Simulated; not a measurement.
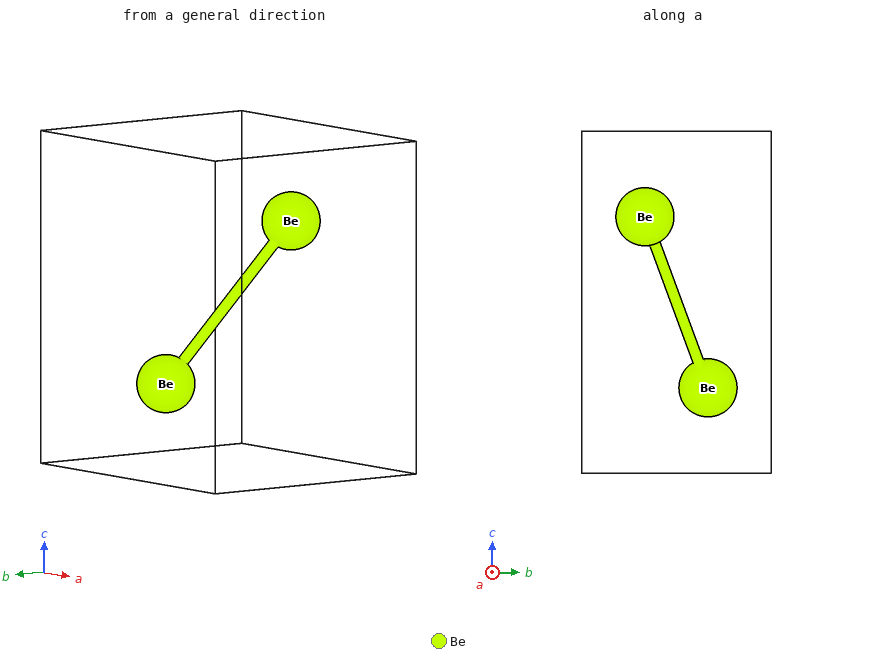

This ball-and-stick model is shown from a general direction and along the a axis. The frame is the conventional unit cell; atoms at its boundary are shown with their periodic copies.

The box has a = 2.300 Å, b = 2.300 Å, c = 3.601 Å, α = 90.00°, β = 90.00°, γ = 120.00°.

**Count the atoms in the cell.**

2 (beryllium), counting shared atoms by their share.

**Which of the 230 space groups is it?**

P6_3/mmc (No. 194), with Be on 2c.

**What structure family is shown?**

Hexagonal close-packed (Mg type).

The model was built from a measured structure from the Crystallography Open Database. Earlier steps of the study, as a rule a relaxation of our own, may have changed the cell and positions, so they can lie some per cent off the listed ones. It went into a calculation with the program.

At this level of theory the run's own cell isn't at rest (stretched, at -5 GPa), so its distances can differ from those at equilibrium, the more so the softer the solid.

Timing: the run behind this (2 atoms in its input) took 1.8 s of wall time on one thread of AMD EPYC 7R43 (Zen 3), with a peak memory of 0.37 GiB. The host was shared, so the time is rough. The program was a development build.
